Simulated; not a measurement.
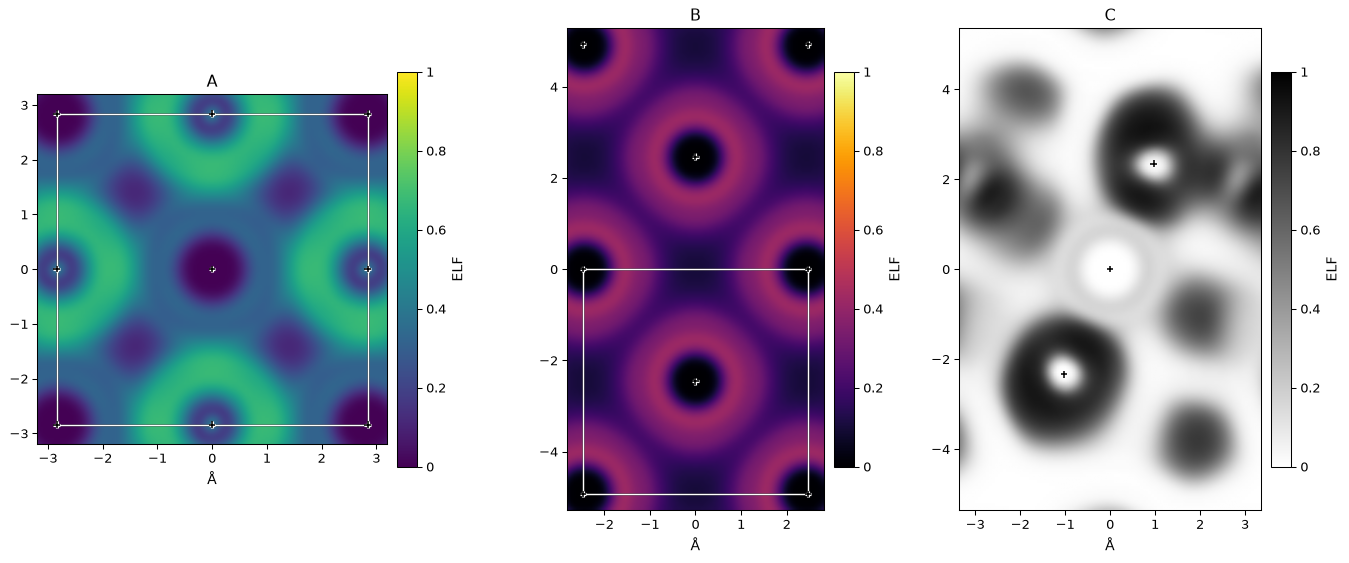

The electron localisation function of 3 systems, each on a plane through atoms (crosses mark nuclei in the plane).

Theory: Kohn-Sham DFT of a periodic cell, PBEsol, built-in PAW.

System 1: ZnPS₃, the (011) plane of the conventional cell. Space group P1; a structure from a database of computed crystals, not necessarily the ambient phase; changed on purpose from its base cell (atoms moved at random by about 0.05 A); not relaxed (largest force 1.8 eV/Å).

```
Zn S P
1.0
     3.00539   -5.20512    0.00000
     3.00539    5.20512    0.00000
    -1.98559    0.00000    7.22470
Zn S P
2 6 2
Direct
  0.33917 0.66482 0.99668
  0.66687 0.33769 0.00731
  0.91614 0.59287 0.77172
  0.39463 0.06842 0.22062
  0.25538 0.25357 0.78110
  0.74526 0.74141 0.21959
  0.07930 0.41255 0.22046
  0.59528 0.92653 0.77781
  0.04108 0.04321 0.15316
  0.96016 0.95805 0.85478
```

System 2: SnAs, the (001) plane of the conventional cell. Space group Fm-3m.

System 3: Pb, the (010) plane of the conventional cell. Space group Fm-3m.

```
Pb
1.0
     4.92896    0.00000    0.00000
     0.00000    4.92896    0.00000
     0.00000    0.00000    4.92896
Pb
4
Direct
  0.00000 0.00000 0.00000
  0.50000 0.50000 0.00000
  0.50000 0.00000 0.50000
  0.00000 0.50000 0.50000
```

> Which map belongs to which system?

Panel A is system 2, SnAs: the plane holds Sn and As. Sn–As (2.84 Å): the ELF is about 0.55 at the midpoint. Panel B is system 3, Pb: the plane holds Pb. Pb–Pb (3.49 Å): the ELF is about 0.20 at the midpoint: no shared electron pair shows on this line. Panel C is system 1, ZnPS₃: the plane holds Zn and S.

Wall time of the runs: PBEsol cell relaxation, 2.3 s on 2 threads; PBEsol single point (2 runs, 2 to 10 atoms), 1 to 17 s each on 2 to 4 threads. They ran on Arm Neoverse V1 or Arm Neoverse V2. Launch command of the longest: `dft run input.yaml --threads 4 --pin off --max-ram 11264MiB --backend cpu --events-out ev --progress --plain --runs-dir out`. The times give a sense of scale, and aren't a controlled comparison. The hosts were shared, so the times are rough. The program was a development build.
